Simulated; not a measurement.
Run report: RbAuTe, band-structure calculation (part 2 of 2)

The same run, continued: RbAuTe (6 atoms in the cell); DFT, PBE, all-electron LAPW, scalar-relativistic, no spin polarisation; 5×6×4 k-mesh, Fermi–Dirac smearing of 0.08 eV. The structure derives from an entry of the Crystallography Open Database.

Geometry of the input (Å; fractional positions):
```
5.9360  0.0000  0.0000
0.0000  5.0780  0.0000
0.0000  0.0000  7.2050
Rb 0.2500  0.5000  0.7073
Rb 0.7500  0.5000  0.2927
Te 0.2500  0.0000  0.2965
Te 0.7500  0.0000  0.7035
Au 0.0000  0.0000  0.0000
Au 0.5000  0.0000  0.0000
```

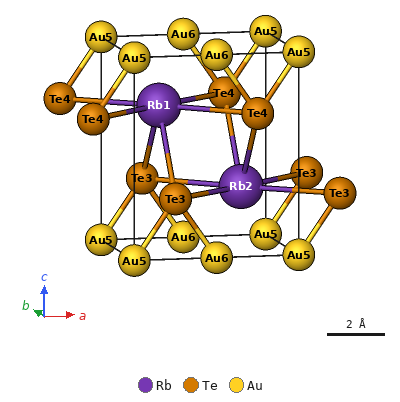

Figure 1. The structure as given in the input (ball-and-stick view of the cell of the calculation, seen slightly off an axis; bonded neighbours outside the cell are drawn too; atoms are numbered from 1 in the order of the input).

Output, continued
```
  k-point 2: bands = ["-313.4707", "-313.4707", "-313.4588", "-313.4588", "-313.4577", "-313.4577", "-313.4368", "-313.4368", "-313.4317", "-313.4317", "-284.0970", "-284.0970", "-210.9724", "-210.9724", "-210.9677", "-210.9677", "-210.9640", "-210.9640", "-149.9116", "-149.9116", "-100.0014", "-100.0014", "-99.9679", "-99.9679", "-99.8811", "-99.8811", "-96.1614", "-96.1588", "-90.1363", "-90.1363", "-90.1360", "-90.1360", "-90.1328", "-90.1328", "-90.1294", "-90.1294", "-90.1292", "-90.1292", "-69.2174", "-69.2173", "-69.2044", "-69.2044", "-69.2009", "-69.2007", "-69.1974", "-69.1974", "-69.1973", "-69.1973", "-69.1791", "-69.1788", "-69.1770", "-69.1769", "-47.8197", "-47.7831", "-47.5685", "-47.5138", "-47.5042", "-47.4974", "-27.3582", "-27.3543", "-27.3502", "-27.3481", "-27.2646", "-27.2641", "-27.2341", "-27.2338", "-27.2198", "-27.2187", "-18.1444", "-18.1308", "-2.4852", "-2.3942", "-2.3192", "-2.2545", "-2.2164", "-2.2091", "-2.0469", "-1.6631", "3.2955", "3.8760", "4.3396", "4.3656", "5.1435", "5.1664", "5.3329", "5.5271", "5.7715", "5.8163", "6.1382", "6.1729", "6.7207", "7.6972", "8.4917", "8.6138", "10.5017", "11.9495", "12.4608", "12.6130", "12.8726", "12.9047", "13.3573", "13.5655", "13.5752", "13.7998", "14.0939", "14.9877", "15.1207", "15.3531", "16.6349", "16.7702", "17.0848", "18.2732", "18.3095"]
  k-point 35: bands = ["-313.4707", "-313.4707", "-313.4588", "-313.4588", "-313.4577", "-313.4577", "-313.4368", "-313.4368", "-313.4317", "-313.4317", "-284.0970", "-284.0970", "-210.9724", "-210.9724", "-210.9677", "-210.9677", "-210.9640", "-210.9640", "-149.9116", "-149.9116", "-100.0014", "-100.0014", "-99.9679", "-99.9679", "-99.8811", "-99.8811", "-96.1605", "-96.1597", "-90.1363", "-90.1363", "-90.1360", "-90.1360", "-90.1328", "-90.1328", "-90.1294", "-90.1294", "-90.1292", "-90.1292", "-69.2174", "-69.2173", "-69.2044", "-69.2044", "-69.2008", "-69.2008", "-69.1974", "-69.1974", "-69.1974", "-69.1974", "-69.1790", "-69.1789", "-69.1769", "-69.1769", "-47.8059", "-47.7946", "-47.5509", "-47.5339", "-47.5019", "-47.4997", "-27.3570", "-27.3559", "-27.3492", "-27.3486", "-27.2644", "-27.2642", "-27.2340", "-27.2339", "-27.2193", "-27.2190", "-18.1381", "-18.1339", "-2.3737", "-2.3692", "-2.3671", "-2.3042", "-2.1939", "-2.1880", "-2.0239", "-1.7740", "3.8448", "3.8940", "4.4865", "4.6116", "4.9074", "4.9579", "5.1811", "5.3108", "5.5912", "5.6476", "5.8525", "6.0982", "7.5147", "7.7228", "7.8845", "8.0600", "10.6519", "10.7818", "10.8946", "10.9654", "13.5473", "13.9839", "14.5118", "14.5569", "15.3797", "15.4475", "15.9521", "16.0556", "16.0731", "16.0841", "16.6215", "17.0026", "17.0317", "17.0377", "18.1356"]
--- Löwdin populations: 6 sites ---
  site symbol       q [e]
     0     Rb     36.3338
     1     Rb     36.3338
     2     Te     52.6513
     3     Te     52.6513
     4     Au     78.8437
     5     Au     78.8437
  spilling = 0.001019 (of n_electrons = 336.000000)
```

File populations.tsv
```
# site	symbol	l	j	q
# orbitals = lowdin
# n_electrons = 336.000000
# spilling = 0.001019
# projection_atom_Rb: 1s2 2s2 2p6 3s2 3p6 3d10 4s2 4p6 5s1
# projection_atom_Te: 1s2 2s2 2p6 3s2 3p6 3d10 4s2 4p6 4d10 5s2 5p4
# projection_atom_Au: 1s2 2s2 2p6 3s2 3p6 3d10 4s2 4p6 4d10 4f14 5s2 5p6 5d10 6s1
0	Rb	0_1S	-	1.999999
0	Rb	0_2S	-	1.999973
0	Rb	0_3S	-	1.999478
0	Rb	0_4S	-	1.986496
0	Rb	0_5S	-	0.356263
0	Rb	1_2P	-	6.000000
0	Rb	1_3P	-	5.999982
0	Rb	1_4P	-	5.991646
0	Rb	2_3D	-	9.999998
1	Rb	0_1S	-	1.999999
1	Rb	0_2S	-	1.999973
1	Rb	0_3S	-	1.999478
1	Rb	0_4S	-	1.986496
1	Rb	0_5S	-	0.356263
1	Rb	1_2P	-	6.000000
1	Rb	1_3P	-	5.999982
1	Rb	1_4P	-	5.991646
1	Rb	2_3D	-	9.999998
2	Te	0_1S	-	2.000000
2	Te	0_2S	-	1.999978
2	Te	0_3S	-	1.999682
2	Te	0_4S	-	1.995948
2	Te	0_5S	-	1.852622
2	Te	1_2P	-	6.000000
2	Te	1_3P	-	5.999987
2	Te	1_4P	-	5.998744
2	Te	1_5P	-	4.805373
2	Te	2_3D	-	10.000000
2	Te	2_4D	-	9.998942
3	Te	0_1S	-	2.000000
3	Te	0_2S	-	1.999978
3	Te	0_3S	-	1.999682
3	Te	0_4S	-	1.995948
3	Te	0_5S	-	1.852622
3	Te	1_2P	-	6.000000
3	Te	1_3P	-	5.999987
3	Te	1_4P	-	5.998744
3	Te	1_5P	-	4.805373
3	Te	2_3D	-	10.000000
3	Te	2_4D	-	9.998942
4	Au	0_1S	-	2.000000
4	Au	0_2S	-	1.999992
4	Au	0_3S	-	1.999901
4	Au	0_4S	-	1.999041
4	Au	0_5S	-	1.987220
4	Au	0_6S	-	1.083450
4	Au	1_2P	-	6.000000
4	Au	1_3P	-	6.000000
4	Au	1_4P	-	5.999986
4	Au	1_5P	-	5.998623
4	Au	2_3D	-	10.000000
4	Au	2_4D	-	9.999994
4	Au	2_5D	-	9.775491
4	Au	3_4F	-	13.999996
5	Au	0_1S	-	2.000000
5	Au	0_2S	-	1.999992
5	Au	0_3S	-	1.999901
5	Au	0_4S	-	1.999041
5	Au	0_5S	-	1.987220
5	Au	0_6S	-	1.083450
5	Au	1_2P	-	6.000000
5	Au	1_3P	-	6.000000
5	Au	1_4P	-	5.999986
5	Au	1_5P	-	5.998623
5	Au	2_3D	-	10.000000
5	Au	2_4D	-	9.999994
5	Au	2_5D	-	9.775491
5	Au	3_4F	-	13.999996
```

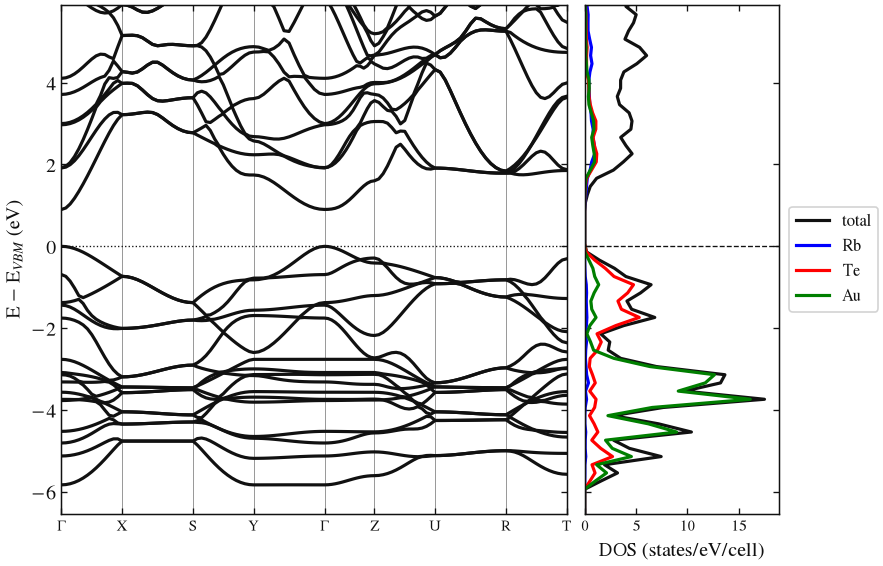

Figure 2. Band structure along Γ–X–S–Y–Γ–Z–U–R–T and density of states (projected on atomic shells), with energies from the valence-band top. There is a gap of 0.90 eV on this path, direct, at Γ.

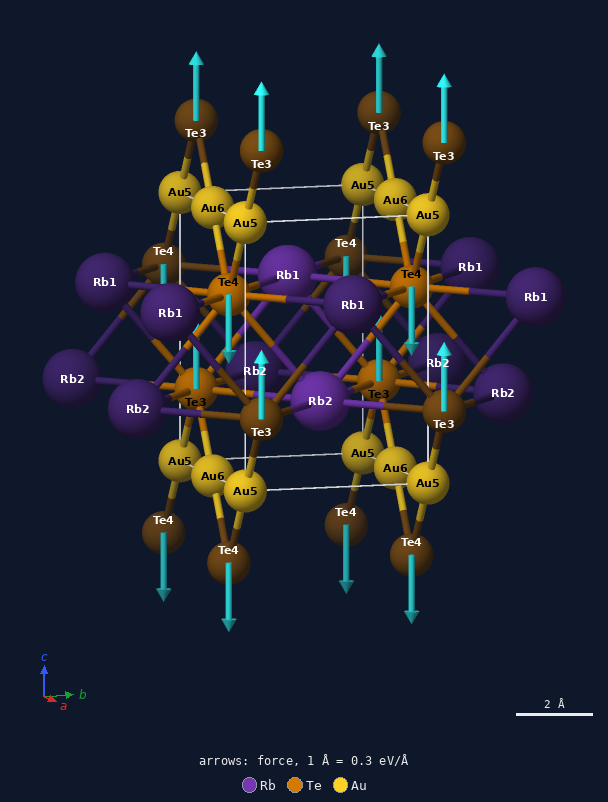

Figure 3. Forces on the atoms as teal arrows (ball-and-stick view of the cell of the calculation, seen slightly off an axis; neighbours outside the cell are drawn fainter; atoms are numbered from 1 in the order of the input); the smallest are left out. The largest act on Te3, Te4 (0.56 eV/Å). The geometry is not a stationary point of this energy.

Summary

| quantity | value |
| --- | --- |
| outcome | converged |
| space group (tolerance 0.01 Å) | Pmma (51) |
| electrons in bands | 188 |
| free energy | −1566467.7953 eV |
| Fermi energy | 9.362 eV |
| pressure | 1.86 GPa |
| electronic character | gap of 0.90 eV |
| largest force (length of the vector) | 0.558 eV/Å |
| wall time | 6.6 min (CPU time 13 min) |
| peak memory | 1.6 GiB |

Notes

Spin–orbit coupling is left out, which matters for Au.

Hardware used: 2 threads of Arm Neoverse V1. The host was shared, and the program was a development build.
